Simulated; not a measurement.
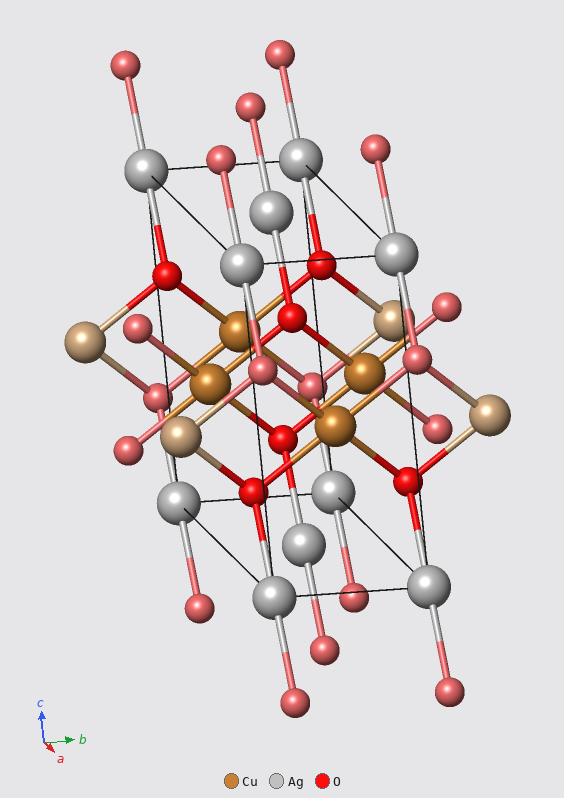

An orthographic ball-and-stick view of the structure, slightly off an axis. The frame is the conventional unit cell; atoms at its boundary are shown with their periodic copies. The bonded neighbours beyond the faces are included, in fainter colours. Cell: a = 6.62 Å, b = 2.84 Å, c = 5.97 Å, α = 90.00°, β = 112.12°, γ = 90.00°.

Starting structure: a structure as deposited in the Crystallography Open Database. Earlier steps of the study may have refined or changed the cell and positions. It was run through an electronic-structure code as a DFT input.

Describe the arrangement of the atoms.

The stoichiometry is CuAgO2. Space group C2/m (No. 12), lattice base-centred monoclinic. Atoms per cell: 8 (2 Cu, 2 Ag, 4 O). The Cu atoms are each bonded to four O in a distorted square planar arrangement at about 1.9 Å. Ag is coordinated by two O in a linear arrangement at about 2.1 Å. O is surrounded by two Cu and one Ag in a trigonal pyramidal arrangement (about 1.9 Å to Cu, 2.1 Å to Ag). Not all metal-metal contacts are counted. The bonds build CuAgO2 layers parallel to (100).

Level of theory and settings: unnamed code, DFT PBE+U, scalar-relativistic, plane waves, PAW, plane-wave cutoff 420 eV, k-points about 0.15 Å⁻¹ apart, Gaussian smearing of 0.1 eV, U_eff = 4.00 eV on Cu d, no spin polarisation.

What is the electronic character?

A metal: bands cross the Fermi level.

State the Bader charges by element.

Cu +1.09 e; Ag +0.69 e; O -0.89 e.

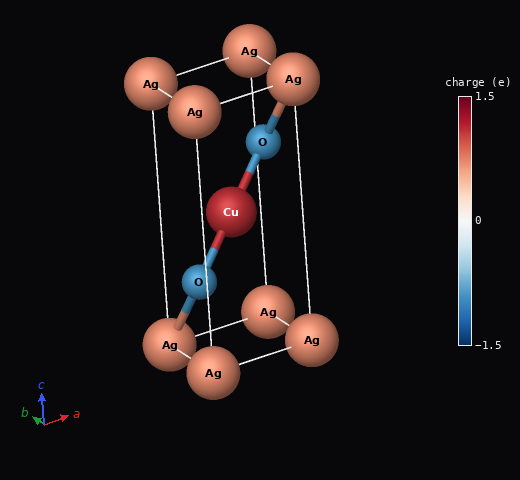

The atoms coloured by those charges. The run's cell of 4 atoms is drawn in a reduced setting, so axes and origin can differ from the first picture.

Is this the optimised geometry for these settings?

Yes. All forces vanish to within 0.01 eV/Å. The pressure is 0.0 GPa, close to zero.

The PBE+U single point behind this (4 atoms in its input) took 2.1 min of wall time on one thread (processor not recorded). The program was a development build.
